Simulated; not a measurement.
**WSe2: geometry relaxation**

WSe2 (6 atoms in the cell), computed with DFT PBE, scalar-relativistic, plane waves, PAW, no spin polarisation.

The structure derives from a Materials Project entry.

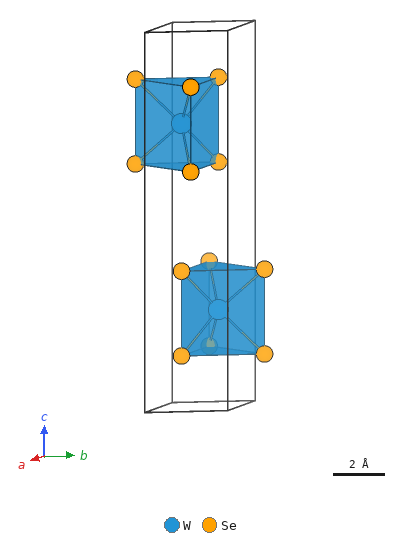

**Figure 1.** The input geometry (polyhedral view of the cell of the calculation, seen slightly off an axis; polyhedra are completed across the faces of the cell). An atom can appear more than once, as a periodic image.

**The input**
```yaml
crystal:
  lattice:
    - [3.3209866498, 0.0, 0.0]
    - [-1.6604933249, 2.8760588043, 0.0]
    - [0.0, 0.0, 15.0438240327]
  atoms:
    - { symbol: W, position: [0.6666666667, 0.3333333333, 0.75] }
    - { symbol: W, position: [0.3333333333, 0.6666666667, 0.25] }
    - { symbol: Se, position: [0.3333333333, 0.6666666667, 0.8615431038] }
    - { symbol: Se, position: [0.6666666667, 0.3333333333, 0.3615431038] }
    - { symbol: Se, position: [0.3333333333, 0.6666666667, 0.6384568962] }
    - { symbol: Se, position: [0.6666666667, 0.3333333333, 0.1384568962] }
basis:
  ecutwfc: 420
kpoints:
  mp_grid: { grid: [12, 12, 2] }
hamiltonian:
  xc: pbe
scf:
  occupations: { method: gaussian, width: 0.02 }
output:
  forces: true
  stress: true
  eigenvalues: true
  write_density: true
  write_potential: true
  elf: true
  volumetric_format: npy
relax:
  adjacent_minimum: "off"
  f_tol: 0.005
  max_steps: 80
  cell: { stress_tol: 0.05 }
```

Run as:
```bash
dft run input.yaml --threads 4 --pin off --max-ram 10240MiB --backend cpu --events-out ev --progress --plain --runs-dir out
```

**Log**
```
Engine: dft, x86_64-unknown-linux-gnu
Pseudopotentials: kind: paw
Pseudopotential: W, paw, valence charge 14, recommended cutoff 420 eV (normal), W.paw
Pseudopotential: Se, paw, valence charge 16, recommended cutoff 420 eV (normal), Se.paw
Functional definition: PBE
  parameter kappa = 0.804
  parameter beta = 0.06672455060314922
  exchange = pbe_x(kappa = kappa, mu = beta*pi^2/3)
  correlation = pbe_c(beta = beta)
Crystal: 6 atoms, lattice volume = 143.689 Å³
Basis set: ecut = 420 eV, 2823 PW (Γ), exchange–correlation on 48×48×216 points (8 copies of the dense FFT grid, shifted against one another)
Bands: 56, of which v1, the nominal top of the filled ones, is band 46 counted from 1 (45 counted from 0)
Symmetry: 24 space group operations
Space group: P63/mmc (ITA 194), of the structure as read, at distance tolerance 5.2e-5 Å
k-points: 38 of 288
Non-local potential: W, projectors of the file, l = 0: 3, l = 1: 2, l = 2: 2, l = 3: 1
Non-local potential: Se, projectors of the file, l = 0: 2, l = 1: 2, l = 2: 3, l = 3: 1
PAW form: soft (Blöchl's): semilocal exchange-correlation on the pseudo side does not see the compensation charge
PAW one-centre angular grid: W, 590 points (default); XC on 64 Gauss nodes
PAW one-centre angular grid: Se, 590 points (default); XC on 64 Gauss nodes
Initial density: superposition of atomic densities (neutral atoms: chi_scale 0, normalization atom), corrected by the library's trained network
Initial wavefunctions: pseudopotential atomic-orbital guess
Functional: x = pbe(κ = 0.804, μ = 0.2195149727645171), c = pbe(β = 0.06672455060314922)
SCF iter   1: F=—  HF=-42649.321032 eV  |F-HF|=—  |Δ(HF+E_count)|=         —  Δρ=4.49e-3  dr2=3.01e-2  ethr=1.77e-3  ⟨swp⟩=6.8  Hψ=7946  notcnv=0  defer=5
preconditioner: auto → Resta (q_TF=auto, 2.533 Å⁻¹)  ε∞=5.5  [insulator: Δε(μ)=1.490 eV  Ē_g=8.770 eV  σ=0.020 eV  W_gap=1.00  n_scr=54 (ndim 8)  ℏωp=18.6 eV  f_vac=0.199  D(μ)=0.00/eV (n_scr^D=0)  ε∞_Penn≈5.5]
SCF iter   2: F=—  HF=-42649.326458 eV  |F-HF|=—  |Δ(HF+E_count)|=   5.43e-3  Δρ=2.54e-3  dr2=5.34e-3  ethr=3.27e-5  ⟨swp⟩=2.0  Hψ=3317  notcnv=0  defer=112
SCF iter   3: F=—  HF=-42649.329543 eV  |F-HF|=—  |Δ(HF+E_count)|=   3.08e-3  Δρ=9.97e-4  dr2=2.26e-3  ethr=5.81e-6  ⟨swp⟩=2.0  Hψ=2867  notcnv=0  defer=112
SCF iter   4: F=—  HF=-42649.329866 eV  |F-HF|=—  |Δ(HF+E_count)|=   3.23e-4  Δρ=1.97e-4  dr2=1.22e-4  ethr=2.45e-6  ⟨swp⟩=2.0  Hψ=2653  notcnv=0  defer=112
SCF iter   5: F=—  HF=-42649.329887 eV  |F-HF|=—  |Δ(HF+E_count)|=   2.07e-5  Δρ=8.79e-5  dr2=2.81e-5  ethr=1.32e-7  ⟨swp⟩=2.0  Hψ=3687  notcnv=0  defer=112
SCF iter   6: F=—  HF=-42649.329859 eV  |F-HF|=—  |Δ(HF+E_count)|=   2.76e-5  Δρ=4.22e-5  dr2=3.70e-6  ethr=3.05e-8  ⟨swp⟩=2.0  Hψ=3672  notcnv=0  defer=112
SCF iter   7: F=—  HF=-42649.329865 eV  |F-HF|=—  |Δ(HF+E_count)|=   5.99e-6  Δρ=8.48e-6  dr2=1.33e-7  ethr=4.02e-9  ⟨swp⟩=2.1  Hψ=2702  notcnv=0  defer=112
SCF iter   8: F=-42649.329865 eV  HF=-42649.329865 eV  |F-HF|=6.39e-8  |Δ(HF+E_count)|=   3.11e-7  Δρ=2.90e-6  dr2=1.33e-8  ethr=1.09e-10  ⟨swp⟩=14.8  Hψ=15228  notcnv=0
SCF 1 converged in 8 iterations: F = -42649.329865 eV  dr2 = 1.33e-8
  greatest PAW one-centre occupation: 1.000 electrons in one spin orbital (limit 2), on the Se atom at site 5 (counted from 0), in its partial waves of l = 2
relax step   1: F+E_penalty+E_count = -42649.32986547 eV  Δ(F+E_penalty+E_count) = +0.000e0 eV  max|allowed force component| = 1.205e-3 eV/Å  Δτ_max = 0.0000 Å  P = +0.013 GPa  Ω = 143.689 Å³  (8 SCF iters, dr2 threshold 1.00e-7 eV, accepted)
Initial density: handed on by an earlier stage of this run
Initial wavefunctions: pseudopotential atomic-orbital guess (no wavefunctions were taken with the density)
iter 1 solved again at ethr=5.69e-8 eV; its pass at ethr=3.10e-3 eV (dr2=5.23e-5 eV) is discarded
SCF iter   1: F=—  HF=-42649.329898 eV  |F-HF|=—  |Δ(HF+E_count)|=         —  Δρ=2.94e-6  dr2=1.43e-8  ethr=5.69e-8  ⟨swp⟩=4.0  Hψ=14014  notcnv=0
preconditioner: auto → Resta (q_TF=auto, 2.533 Å⁻¹)  ε∞=5.5  [insulator: Δε(μ)=1.456 eV  Ē_g=8.775 eV  σ=0.020 eV  W_gap=1.00  n_scr=54 (ndim 8)  ℏωp=18.6 eV  f_vac=0.201  D(μ)=0.00/eV (n_scr^D=0)  ε∞_Penn≈5.5]
SCF iter   2: F=—  HF=-42649.329865 eV  |F-HF|=—  |Δ(HF+E_count)|=   3.25e-5  Δρ=1.97e-6  dr2=6.49e-9  ethr=1.55e-11  ⟨swp⟩=3.6  Hψ=5209  notcnv=0
SCF iter   3: F=—  HF=-42649.329865 eV  |F-HF|=—  |Δ(HF+E_count)|=   3.44e-8  Δρ=6.82e-7  dr2=1.01e-9  ethr=7.05e-12  ⟨swp⟩=2.5  Hψ=2925  notcnv=0
SCF iter   4: F=—  HF=-42649.329865 eV  |F-HF|=—  |Δ(HF+E_count)|=   4.31e-9  Δρ=2.63e-7  dr2=1.18e-10  ethr=1.09e-12  ⟨swp⟩=2.6  Hψ=3941  notcnv=0
SCF iter   5: F=-42649.329865 eV  HF=-42649.329865 eV  |F-HF|=7.28e-12  |Δ(HF+E_count)|=  9.46e-11  Δρ=1.62e-7  dr2=4.56e-11  ethr=1.00e-12  ⟨swp⟩=7.1  Hψ=10147  notcnv=0
SCF 2 converged in 5 iterations: F = -42649.329865 eV  dr2 = 4.56e-11
  greatest PAW one-centre occupation: 1.000 electrons in one spin orbital (limit 2), on the Se atom at site 4 (counted from 0), in its partial waves of l = 2
relax step   2: F+E_penalty+E_count = -42649.32986548 eV  Δ(F+E_penalty+E_count) = -1.048e-8 eV  max|allowed force component| = 1.219e-3 eV/Å  Δτ_max = 0.0000 Å  P = +0.013 GPa  Ω = 143.689 Å³  stress off target by 3.76e-2 GPa  SCF on the basis re-selected at this cell (its energy is not comparable with the rows above)  (5 SCF iters)
```

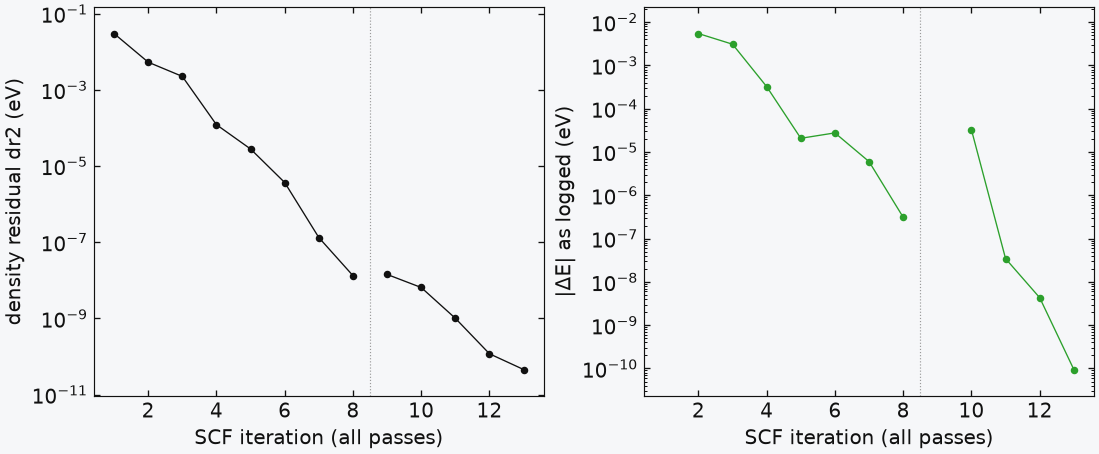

**Figure 2.** Convergence of the self-consistent field: density residual dr2 and size of the energy change against the SCF iteration. The dotted lines part the SCF passes of the relaxation: geometry steps, rejected trials and re-solves on a re-selected basis. The passes take 8 and 5 iterations.

```
basis re-selected at this cell: Δ(F+E_penalty+E_count) = -1.048e-8 eV, ΔP = -0.000 GPa vs the last step (what re-selecting the basis moved, of the pressure what is left beyond the Pulay correction that the steps carried, after the strain that the cell walked since its last selection, with what the two solves' SCF thresholds leave and, on support functions, any second-order correction that the steps lacked; it is no measure of the basis error at this ecutwfc). This SCF's stress stands 3.76e-2 GPa from its target on what of the cell is left free (relax.cell.stress_tol is 5.00e-2 GPa) and its largest allowed force component is 1.22e-3 eV/Å (relax.f_tol is 5.00e-3 eV/Å): within both
SCF converged after 5 iterations
Free energy (F): -42649.329865 eV
Harris-Foulkes:  -42649.329865 eV  (|F-HF|=7.28e-12)
Internal energy: -42649.329865 eV  (E = F + TS)
E sigma→0 (E₀):  -42649.329865 eV
Fermi energy:    10.678040 eV
--- Per-component energies (eV) ---
  E_band       = -1930.956199
  E_kinetic    = 1375.194630
  E_local      = -14852.077982  (includes V_loc(G=0)·N_el)
  E_nonlocal   = -2379.722951
  E_hartree    = 7086.472479
  E_xc         = -951.261871
  E_vxc        = -871.101805  (∫ρ·V_xc dr)
  E_paw        = -24771.204329  (= ΣΔE_a)
  E_vpaw       = 623.809583  (= ΣTr[D̂ρ^β])
  E_aug_tail   = -0.002488  (compensation charges beyond the density's cutoff)
  E_ewald      = -8156.727354
  E_smearing   = -0.000000  (= −TS)
  E_closure    = 0.000000  (closes the sum)
  Σ components = -42649.329865   (vs F -42649.329865, Δ=0.00e0)
--- Forces (eV/Å), atoms counted from 1 ---
  atom   1  W      0.00000000    -0.00000000    -0.00000000
  atom   2  W     -0.00000000     0.00000000     0.00000000
  atom   3  Se     0.00000000     0.00000000     0.00121948
  atom   4  Se    -0.00000000    -0.00000000     0.00121948
  atom   5  Se     0.00000000     0.00000000    -0.00121948
  atom   6  Se     0.00000000    -0.00000000    -0.00121948
  max |Σ_I F_I| component: 9.25e-18 eV/Å
--- Stress (GPa, compression-positive) ---
        0.000322       0.000000      -0.000000
        0.000000       0.000322      -0.000000
       -0.000000      -0.000000       0.037579
  P = ⅓ Tr σ = 0.0127 GPa (0.127 kbar)
--- Band table (eV; the first three rows and the last of 38) ---
  k-point 0: bands = ["-64.0761", "-64.0761", "-37.5987", "-37.5987", "-37.5987", "-37.5987", "-37.5982", "-37.5982", "-37.5982", "-37.5982", "-37.5665", "-37.5665", "-37.5665", "-37.5665", "-37.5654", "-37.5654", "-37.5654", "-37.5654", "-37.5534", "-37.5533", "-37.5513", "-37.5513", "-28.3382", "-28.3382", "-28.2317", "-28.2317", "-28.2317", "-28.2317", "-4.7779", "-4.7473", "-3.5612", "-3.5060", "3.6712", "3.9326", "7.3624", "7.5872", "7.5872", "7.5888", "7.5888", "8.2418", "8.6890", "8.6890", "8.6941", "8.6941", "9.3745", "9.8687", "12.8184", "12.8184", "12.8247", "12.8247", "12.9730", "12.9730", "12.9976", "12.9976", "14.2475", "15.0284"]
  k-point 1: bands = ["-64.0761", "-64.0761", "-37.5987", "-37.5987", "-37.5987", "-37.5987", "-37.5982", "-37.5982", "-37.5982", "-37.5982", "-37.5665", "-37.5665", "-37.5665", "-37.5665", "-37.5654", "-37.5654", "-37.5654", "-37.5654", "-37.5533", "-37.5533", "-37.5513", "-37.5513", "-28.3382", "-28.3382", "-28.2317", "-28.2317", "-28.2317", "-28.2317", "-4.7629", "-4.7629", "-3.5334", "-3.5334", "3.7950", "3.7950", "7.5880", "7.5880", "7.5880", "7.5880", "7.7473", "7.7473", "8.6915", "8.6915", "8.6915", "8.6915", "9.6838", "9.6838", "12.8212", "12.8212", "12.8212", "12.8212", "12.9856", "12.9856", "12.9856", "12.9856", "14.6053", "14.6053"]
  k-point 2: bands = ["-64.0755", "-64.0755", "-37.5987", "-37.5987", "-37.5985", "-37.5985", "-37.5983", "-37.5983", "-37.5980", "-37.5980", "-37.5665", "-37.5665", "-37.5665", "-37.5665", "-37.5655", "-37.5655", "-37.5654", "-37.5654", "-37.5532", "-37.5532", "-37.5512", "-37.5512", "-28.3353", "-28.3353", "-28.2460", "-28.2460", "-28.2350", "-28.2350", "-4.6775", "-4.6470", "-3.5099", "-3.4563", "3.8016", "4.0630", "7.2105", "7.2772", "7.2801", "7.6843", "7.6868", "7.8412", "8.5167", "8.5227", "8.6672", "8.8723", "9.3734", "9.7881", "12.4851", "12.5740", "12.6250", "12.6809", "12.8402", "12.8698", "12.9917", "13.0056", "14.8189", "15.5632"]
  k-point 37: bands = ["-64.0661", "-64.0661", "-37.5971", "-37.5971", "-37.5961", "-37.5961", "-37.5960", "-37.5960", "-37.5958", "-37.5958", "-37.5682", "-37.5682", "-37.5674", "-37.5674", "-37.5665", "-37.5665", "-37.5664", "-37.5664", "-37.5514", "-37.5514", "-37.5491", "-37.5491", "-28.3892", "-28.3892", "-28.3653", "-28.3653", "-28.2894", "-28.2894", "-2.5779", "-2.5779", "-2.4497", "-2.4497", "4.6355", "4.6355", "4.7335", "4.7335", "5.6258", "5.6258", "6.1890", "6.1890", "6.6832", "6.6832", "7.5909", "7.5909", "9.9243", "9.9243", "11.4739", "11.4739", "12.7384", "12.7384", "13.3602", "13.3602", "14.6876", "14.6876", "15.7973", "15.7973"]
--- Relaxed structure (1 steps of the walk, 1 accepted, 1 SCFs on fresh bases) ---
  F+E_penalty+E_count = -42649.32986548 eV   max|allowed force component| = 1.219e-3 eV/Å   (the final SCF, on the basis selected at the relaxed cell)
  cell:  # Å, volume = 143.6889 Å³
    - [3.3209866497677982, 0.0, 0.0]
    - [-1.6604933248838991, 2.8760588043278874, 0.0]
    - [0.0, 0.0, 15.0438240327]
  atoms:
    - { symbol: W, position: [0.6666666666666667, 0.33333333333333337, 0.7500000000000001] }
    - { symbol: W, position: [0.33333333333333337, 0.6666666666666667, 0.25000000000000006] }
    - { symbol: Se, position: [0.33333333333333337, 0.6666666666666667, 0.8615431038000001] }
    - { symbol: Se, position: [0.6666666666666667, 0.33333333333333337, 0.36154310380000004] }
    - { symbol: Se, position: [0.33333333333333337, 0.6666666666666667, 0.6384568962] }
    - { symbol: Se, position: [0.6666666666666667, 0.33333333333333337, 0.13845689620000004] }
```

**Trajectory as extended XYZ (Å, eV, eV/Å), 2 frames, from step=1 to step=2**
```
6
Lattice="3.3210 0.0000 0.0000 -1.6605 2.8761 0.0000 0.0000 0.0000 15.0438" Properties=species:S:1:pos:R:3:forces:R:3 step=1 energy=-42649.32986 pressure_GPa=0.01
W     1.6605    0.9587   11.2829    0.0000   0.0000   0.0000
W     0.0000    1.9174    3.7610    0.0000   0.0000   0.0000
Se    0.0000    1.9174   12.9609    0.0000   0.0000   0.0012
Se    1.6605    0.9587    5.4390    0.0000   0.0000   0.0012
Se    0.0000    1.9174    9.6048    0.0000   0.0000  -0.0012
Se    1.6605    0.9587    2.0829    0.0000   0.0000  -0.0012
6
Lattice="3.3210 0.0000 0.0000 -1.6605 2.8761 0.0000 0.0000 0.0000 15.0438" Properties=species:S:1:pos:R:3:forces:R:3 step=2 energy=-42649.32986 pressure_GPa=0.01
W     1.6605    0.9587   11.2829    0.0000   0.0000   0.0000
W     0.0000    1.9174    3.7610    0.0000   0.0000   0.0000
Se    0.0000    1.9174   12.9609    0.0000   0.0000   0.0012
Se    1.6605    0.9587    5.4390    0.0000   0.0000   0.0012
Se    0.0000    1.9174    9.6048    0.0000   0.0000  -0.0012
Se    1.6605    0.9587    2.0829    0.0000   0.0000  -0.0012
```

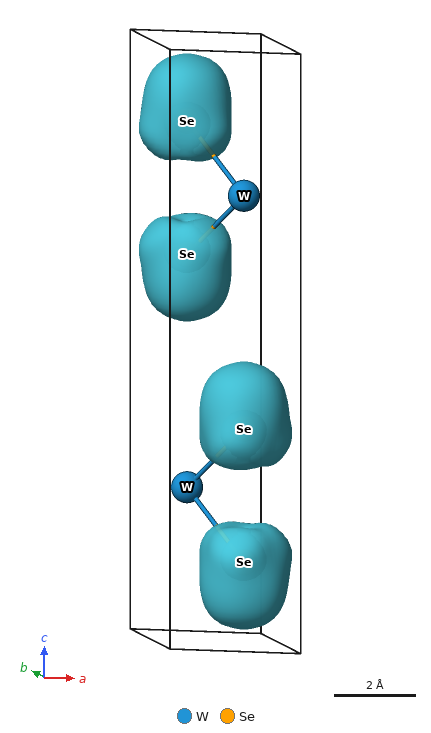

**Figure 3.** Isosurface of the ELF at 0.65 (cyan), seen slightly off an axis. Core shells and regions of very low density are left out. Sticks mark near contacts. The outline is the cell set on symmetry axes. Values along some short contacts: W–Se (2.55 Å): the ELF is about 0.55 at the midpoint. The fields are those of the smooth PAW valence density.

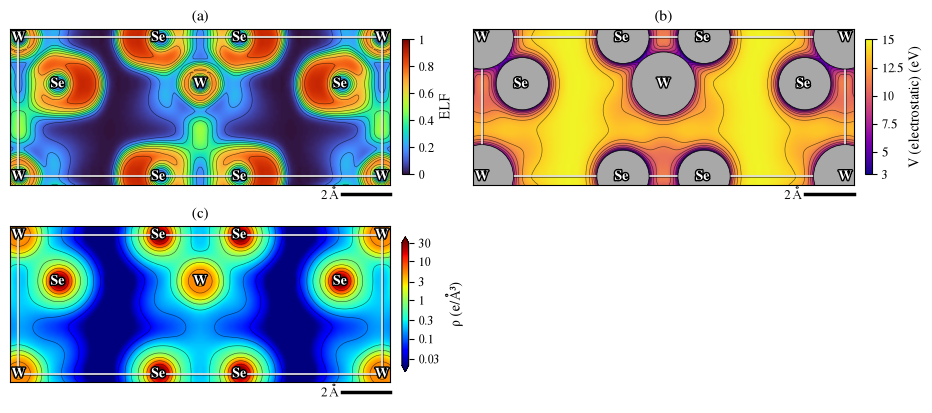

**Figure 4.** (a) ELF; (b) electrostatic potential energy of an electron; (c) valence pseudo-density on the (110) plane of the conventional cell. Grey discs, where drawn, cover atomic cores. The section cuts through W and Se sites. W–Se (2.55 Å): ρ at the midpoint is about 0.54 e/Å³; the ELF is about 0.55 at the midpoint. Away from the nuclei the density in this plane falls to 0.004 e/Å³ at its lowest. The strong features right at W lie inside the PAW spheres (semicore, d or f shells) and say nothing about bonding. Outside the cores the potential energy rises away from the atoms and is highest about 2.3 Å from the nearest atoms; outside the discs it spans about 12 eV, and its zero is arbitrary.

**Summary**

- outcome: converged
- space group (tolerance 0.01 Å): P6₃/mmc (194)
- electrons treated: 92
- free energy: −42649.3299 eV
- Fermi energy: 10.678 eV
- gap on the k-point mesh: 1.46 eV
- pressure: 0.01 GPa
- final volume: 143.69 Å³
- largest force (length of the vector) at the end: 0.001 eV/Å
- final cell: a = 3.321 Å, b = 3.321 Å, c = 15.044 Å, α = 90.00°, β = 90.00°, γ = 120.00°
- hardware: 4 threads of Intel Xeon (Granite Rapids), 192 GiB of memory available, shared host
- wall time: 5.3 s (CPU time 20 s)
- peak memory: 0.68 GiB

**Remarks**

Spin–orbit coupling is left out, which matters for W.
